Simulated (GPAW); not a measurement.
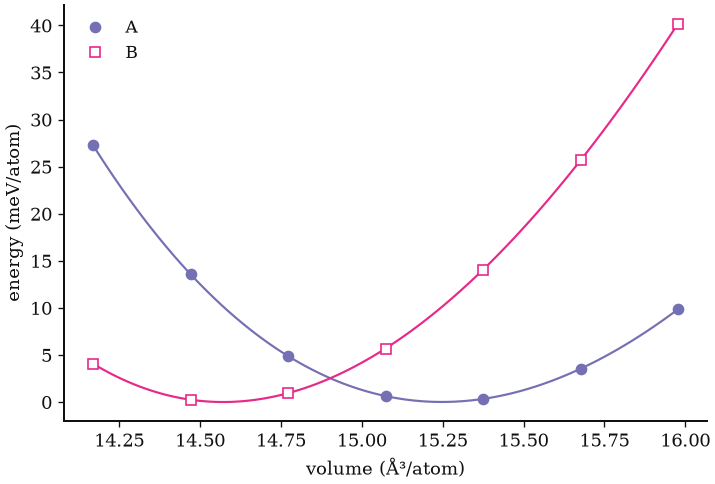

The figure compares two calculations of the energy against volume, each curve from its own zero. The first is for CaNi₂, space group Fd-3m (No. 227).

The cell holds 6 atoms.

How it was computed, with GPAW 26.7.0: PAW DFT in plane waves, on a grid or in atomic orbitals, collinear spins; energies at scaled volumes of the given cell, shape and fractions fixed, counted from the fit's minimum, third-order Birch-Murnaghan fit. Level: PBEsol with D4, collinear spin.

k mesh 4×4×4; occupations Fermi–Dirac; smearing width 0.05 eV; potentials PAW data sets made by gpaw setup for the functional; wave cutoff 600 eV; program settings basis pw.

In the second, the level changes from PBEsol with D4 to BLYP with D4.

> Which of A and B is the second calculation, and what did the change do?

A. The equilibrium volume rises from 14.57 to 15.25 Å³/atom (+4.7 %) and the bulk modulus falls from 112 to 99 GPa (−12 %).

For both, limits of the calculation: coarse k mesh.

V0 and the bulk modulus come from third-order Birch–Murnaghan fits.

Wall times with 6 atoms in the input: BLYP+D4 equation of state, 4.4 min on one thread of AMD EPYC 9R45 (Zen 5); PBEsol+D4 equation of state, 10 min on one thread of Intel Xeon Platinum 8488C (Sapphire Rapids). Each time covers all that its run computed. The hosts were shared, so the times are rough.
